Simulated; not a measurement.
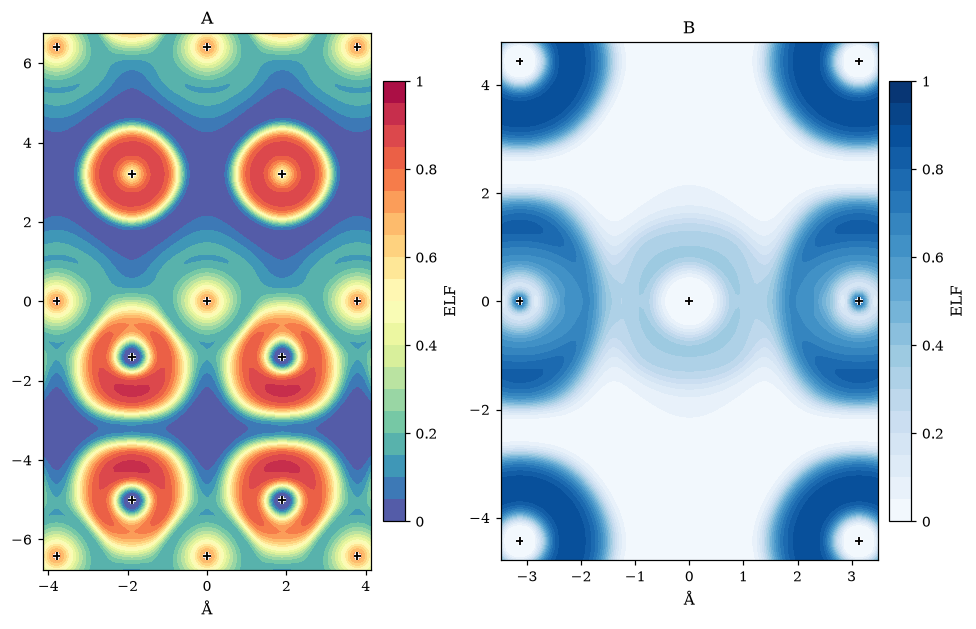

The ELF of 2 systems, each on a plane through atoms (crosses mark nuclei in the plane).

Theory: Kohn-Sham DFT of a periodic cell, PBE, built-in PAW.

System 1: CsSnI3, the (101) plane of the conventional cell. Space group Pm-3m.

```
Cs I Sn
1.0
     6.27007    0.00000    0.00000
     0.00000    6.27007    0.00000
     0.00000    0.00000    6.27007
Cs I Sn
1 3 1
Cartesian
  0.0000 0.0000 0.0000
  3.1350 3.1350 0.0000
  3.1350 0.0000 3.1350
  0.0000 3.1350 3.1350
  3.1350 3.1350 3.1350
```

System 2: KNi2S2, the (100) plane of the conventional cell. Space group I4/mmm; not relaxed (largest force 1.2 eV/Å); computed pressure about −3 GPa in this cell; spin-polarised.

```yaml
crystal:
  lattice:
    - [3.79100, 0.00000, 0.00000]
    - [0.00000, 3.79100, 0.00000]
    - [0.00000, 0.00000, 12.82900]
  atoms:
    - { symbol: Ni, position: [0.50000, 0.00000, 0.25000] }
    - { symbol: Ni, position: [0.00000, 0.50000, 0.75000] }
    - { symbol: Ni, position: [0.00000, 0.50000, 0.25000] }
    - { symbol: Ni, position: [0.50000, 0.00000, 0.75000] }
    - { symbol: K, position: [0.00000, 0.00000, 0.00000] }
    - { symbol: K, position: [0.50000, 0.50000, 0.50000] }
    - { symbol: S, position: [0.50000, 0.50000, 0.14000] }
    - { symbol: S, position: [0.00000, 0.00000, 0.64000] }
    - { symbol: S, position: [0.00000, 0.00000, 0.36000] }
    - { symbol: S, position: [0.50000, 0.50000, 0.86000] }
```

Q: Which map belongs to which system?

A: Panel A is system 2, KNi2S2: the plane holds Ni, K and S. Ni–S (2.36 Å): the ELF peaks at about 0.80 in the valence shell of S, 0.8 Å from its nucleus, and is about 0.40 at the midpoint. Panel B is system 1, CsSnI3: the plane holds Cs, I and Sn. Sn–I (3.14 Å): the ELF peaks at about 0.65 in the valence shell of I, 1.3 Å from its nucleus, and drops to about 0.30 between the two atoms.

Wall-clock times with 5 atoms in the input: PBE cell relaxation, 5 s on 2 threads of AMD EPYC 9R45 (Zen 5); PBE single point, 18 s on 2 threads of Intel Xeon 6975P-C (Granite Rapids). Launch command: `dft run input.yaml --threads 2 --pin off --max-ram 5632MiB --backend cpu --events-out ev --progress --plain --runs-dir out`. Each time covers all that its run computed. The hosts were shared with other jobs. The program was a development build.
